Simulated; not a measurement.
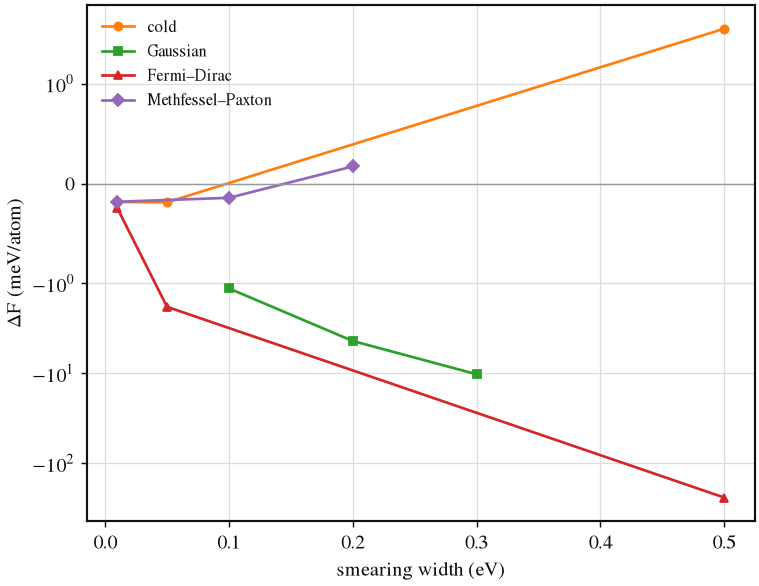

Free energy against smearing width for several smearing schemes.
The run: TiAl2 (Cmmm, 6 atoms in the cell), by DFT PBEsol, scalar-relativistic, plane waves, PAW; cutoff 420 eV, 10×10×10 k-mesh.
ΔF is counted from the tetrahedron result.

How far does each scheme shift the free energy at its largest width?

Cold smearing: 4.1 meV/atom at 0.5 eV. Gaussian smearing: −10 meV/atom at 0.3 eV. Fermi–Dirac smearing: −240 meV/atom at 0.5 eV. Methfessel–Paxton smearing: within 1 meV/atom of zero at 0.2 eV. Plain smearing lowers the free energy by a term of second order in the width; Methfessel–Paxton and cold smearing are built to cancel that term.

Timing: 13 timed runs behind this (PBEsol single point) took 14 to 25 s of wall time each (median 15 s), on one thread of Intel Xeon 6975P-C (Granite Rapids) or Intel Xeon Platinum 8488C (Sapphire Rapids). Shared hosts; development build.
